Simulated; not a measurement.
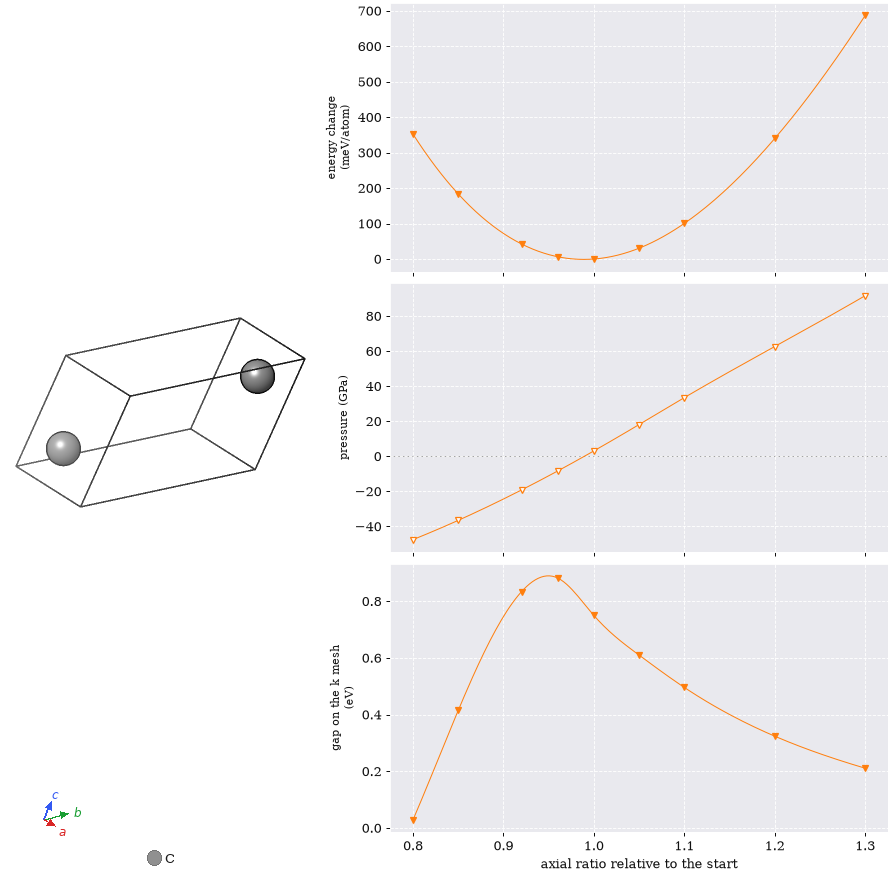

The picture above shows the energy change, pressure and gap on the k mesh against relative axial ratio for C, space group R-3m (No. 166). The cell is drawn beside the plot.

Structure:
```yaml
crystal:
  lattice:
    - [1.22803, 0.70900, 3.34701]
    - [-1.22803, 0.70900, 3.34701]
    - [0.00000, -1.41800, 3.34701]
  atoms:
    - { symbol: C, position: [0.16400, 0.16400, 0.16400] }
    - { symbol: C, position: [0.83600, 0.83600, 0.83600] }
```

Computed with an electronic-structure code: deformation of a crystal at fixed volume, lengths along the axis scaled against those across it, fractional coordinates fixed, by plane-wave density functional theory with PAW datasets, free energies less that of the undisturbed cell, pressure positive in compression; scalar-relativistic. Level: PBE with D3(BJ), no spin polarisation.

- wave cutoff: 420 eV
- k mesh: 15×15×15
- occupations: Gaussian
- smearing width: 0.05 eV
- k shift: (0, 0, 0) (mesh steps)
- start: as given
- path: axial
- axis direction: (0, 0, 1) (Cartesian unit vector)

Where is the energy change lowest, and are there other minima?

The lowest computed point is at relative axial ratio 1.00 (0 meV/atom), and no other minimum shows.

Read off the course of the pressure.

It rises from −48 GPa at relative axial ratio 0.80 to 92 GPa at 1.30, and changes sign near 0.99.

Note: odd k mesh can miss points on the zone edge; reference crystal is not relaxed; the atomic fractions, and in a volume scan the shape, are frozen while scaling, which makes layered, chain and framework solids too stiff.

The computed values:

| axial ratio relative to the start | energy change (meV/atom) | pressure (GPa) | gap on the k mesh (eV) |
| --- | --- | --- | --- |
| 0.80 | 352 | −48 | 0.029 |
| 0.85 | 184 | −37 | 0.415 |
| 0.92 | 42 | −19 | 0.834 |
| 0.96 | 6 | −8 | 0.882 |
| 1.00 | 0 | 3 | 0.750 |
| 1.05 | 31 | 18 | 0.610 |
| 1.10 | 100 | 33 | 0.496 |
| 1.20 | 340 | 63 | 0.324 |
| 1.30 | 687 | 92 | 0.211 |

Time and hardware: 9 of the runs behind this (PBE+D3(BJ) single point; inputs of 2 atoms) took 2.2 to 5.5 s of wall time each (median 3.9 s), on one thread (processor not recorded). The program was a development build.
